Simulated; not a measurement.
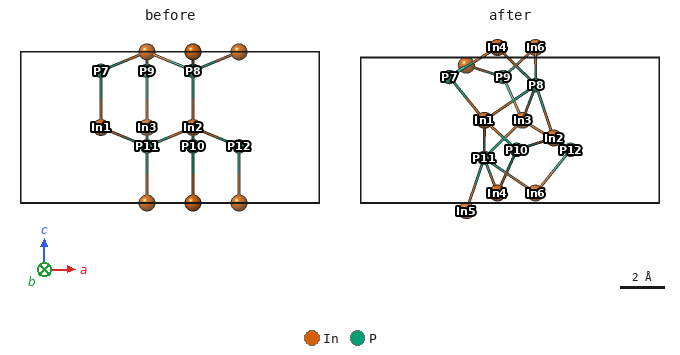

The structure of a wire of composition InP before (left) and after (right) a relaxation, at one scale.

Style: ball-and-stick. Shown: the cell of the calculation, with the vacuum cut short, along the b axis.

Case: wire along [0 0 1], 12 atoms a period.

Computed with DFT PBE, scalar-relativistic, plane waves, PAW. Set-up: plane-wave cutoff 420 eV; k-point mesh 1 × 1 × 5; occupations gaussian; smearing width 0.05 eV; collinear spin; cell relaxed at fixed a, b, alpha, beta, gamma; force threshold 0.02 eV/Å; at most 45 steps.

Describe what moved and what it gained.

Answer. The largest moves relative to the centre of the atoms, 2.17 Å, are those of In1, In3, In4 and In6. Largest moves by element: In 2.17 Å, P 0.75 Å. Along the periodic axis the drawn cell goes c 6.905 → 6.652 Å (−3.7 %). Among the contacts that change: In1–P10 4.933 → 2.612 Å, In1–P8 4.938 → 2.919 Å, In2–P11 2.578 → 3.779 Å, In1–P11 2.578 → 2.653 Å. New near contacts form, among them: In1–P10 (4.93 → 2.61 Å), In1–P8 (4.94 → 2.92 Å), In3–P12 (4.93 → 2.61 Å), In3–P8 (4.94 → 2.92 Å). Near contacts open, among them: In2–P11 (2.58 → 3.78 Å), In5–P8 (2.58 → 3.78 Å). Among the angles between lasting bonds that change: P10–In2–P12 109.3° → 145.9°, In1–P11–In5 109.6° → 138.1°, In1–P11–In3 109.3° → 82.0°. After 21 accepted moves (24 points after the start) the energy has fallen by 6.589 eV per cell of the calculation. The largest force component goes from 0.73 to 0.0017 eV/Å. The line search rejected the trial steps at points 13, 20 of the run, counted from 0. At 1 point the geometry stayed and the basis and grid were re-selected for the new cell (energy shift of 2.3 meV per cell of the calculation at most each time). The program noted that the starting moments weren't kept.

Timing: the PBE cell relaxation behind this (12 atoms in its input) took 20 min of wall time on 4 threads of Arm Neoverse V1, with a peak memory of 2.9 GiB. Command: `dft run input.yaml --threads 4 --pin off --max-ram 11264MiB --backend cpu --events-out ev --progress --plain --runs-dir out`. The host was shared with other jobs. The program was a development build.
